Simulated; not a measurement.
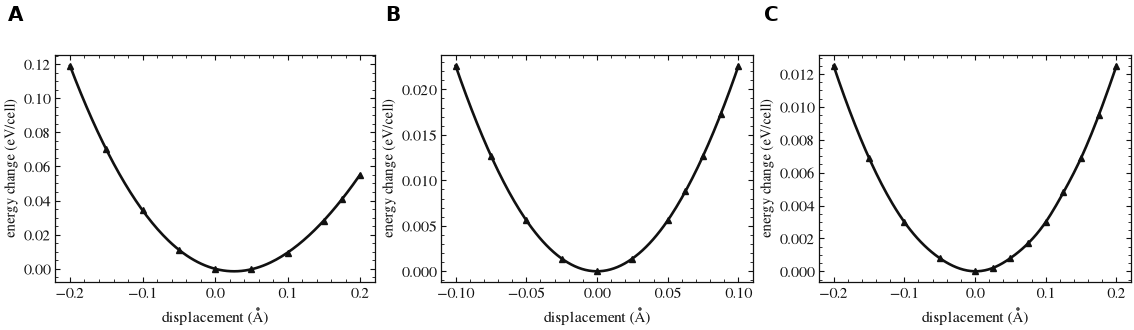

Each panel shows the energy change against displacement for one of these solids: CaGaSiH, P3m1 (No. 156), 17.3 Å³/atom, moved element Si, direction [0.0, 0.0, 1.0]; CsH, Fm-3m (No. 225), 32.4 Å³/atom, moved element Cs, direction [0.0, 0.0, 1.0]; NbRh, P4/mmm (No. 123), 15.4 Å³/atom, moved element Rh, direction [1.0, 0.0, 0.0].

Computed with an electronic-structure code: all atoms of one element of a crystal moved along a line, all else fixed, by plane-wave density functional theory with PAW datasets, free energies less that of the undisturbed cell, pressure positive in compression; scalar-relativistic. Level: r2SCAN, no spin polarisation.

**Match the panels to the solids.**

A is CaGaSiH (energy change from −0.0003 eV/cell to 0.1190 eV/cell); B is NbRh (energy change from 0.0000 eV/cell to 0.0226 eV/cell); C is CsH (energy change from 0.0000 eV/cell to 0.0125 eV/cell).

For CaGaSiH, limits of the calculation: reference crystal is not relaxed.

For CsH, limits of the calculation: reference crystal is not relaxed.

For NbRh, limits of the calculation: reference crystal is not relaxed.

Timing: 25 of the runs behind this (r2SCAN single point; inputs of 2 to 4 atoms) needed 5.9 s to 1.7 min of wall time each (median 43 s), on one thread of Arm Neoverse V1. Launch command: `dft run input.yaml --threads 1 --pin off --max-ram 2560MiB --backend cpu --events-out ev --progress --plain --runs-dir out`. The hosts were shared, and the program was a development build.
